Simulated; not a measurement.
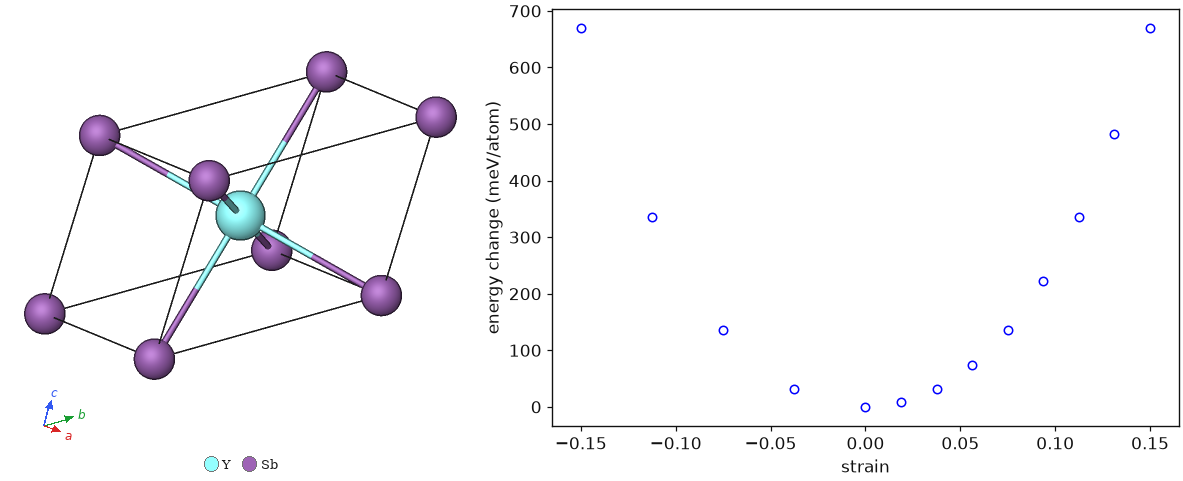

The picture above shows the energy change against strain for YSb, space group Fm-3m (No. 225). The cell is drawn beside the plot.

Cell as given: a = 4.377 Å, b = 4.377 Å, c = 4.377 Å, α = 60.00°, β = 60.00°, γ = 60.00°; 2 atoms.

Calculation: homogeneous strain of a crystal along one Voigt pattern with engineering shear, fractional coordinates fixed, by plane-wave density functional theory with PAW datasets, free energies less that of the undisturbed cell; scalar-relativistic. Level: PBEsol, no spin polarisation.

- wave cutoff: 420 eV
- k mesh: 14×14×14
- occupations: Gaussian
- smearing width: 0.15 eV
- k shift: (0, 0, 0) (mesh steps)
- start: as given
- strain pattern: (1, -1, 0, 0, 0, 0) (xx yy zz yz xz xy with engineering shear)

The points at strain −0.1125, −0.0375, 0.075 and 0.15 follow from computed ones by symmetry.

Tabulate the plotted points.

| strain | energy change (meV/atom) |
| --- | --- |
| −0.1500 | 670 |
| −0.1125 | 336 |
| −0.0750 | 136 |
| −0.0375 | 32 |
| 0.0000 | 0 |
| 0.0187 | 8 |
| 0.0375 | 32 |
| 0.0562 | 74 |
| 0.0750 | 136 |
| 0.0937 | 222 |
| 0.1125 | 336 |
| 0.1312 | 483 |
| 0.1500 | 670 |

Caveats: reference crystal is not relaxed.

Timing: 9 of the runs behind this (PBEsol single point; inputs of 2 atoms) took 5.6 to 24 s of wall time each (median 18 s), on one thread of Arm Neoverse V1 or Arm Neoverse V2. Launch command: `dft run input.yaml --threads 1 --pin off --max-ram 2560MiB --backend cpu --events-out ev --progress --plain --runs-dir out`. The hosts were shared, and the program was a development build.
